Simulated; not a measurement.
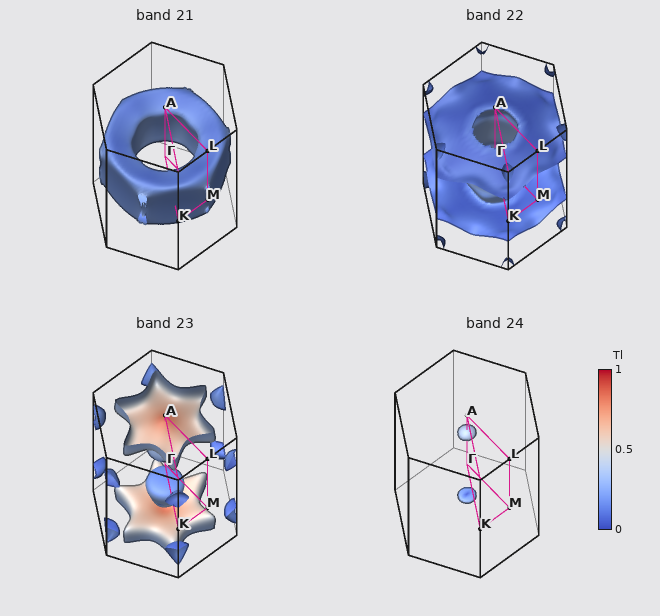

Fermi surface of TlBi₂ (P6/mmm), coloured by the weight of the states on Tl (Voronoi cells).

The calculation used an electronic-structure code, DFT PBE, scalar-relativistic, plane waves, PAW; levels and slopes on a dense k mesh at the converged density. No spin polarisation. k mesh for the levels: 24×24×34. Cell and positions as given, without relaxation. The cell comes from a database of computed structures, not from a measurement.

### On which elements do the states at the Fermi level lie?

Band 21: Bi (76 %) and Tl (24 %). Band 22: Bi (81 %) and Tl (19 %). Band 23: Bi (62 %) and Tl (38 %). Band 24: Bi (71 %) and Tl (29 %).

Spin-orbit coupling is left out; with Tl and Bi it can split, shift or remove sheets.

Timing: the run behind this (3 atoms in its input) took 2.6 min of wall time on one thread of Arm Neoverse V1, with a peak memory of 1.4 GiB. The host was shared, and the program was a development build.
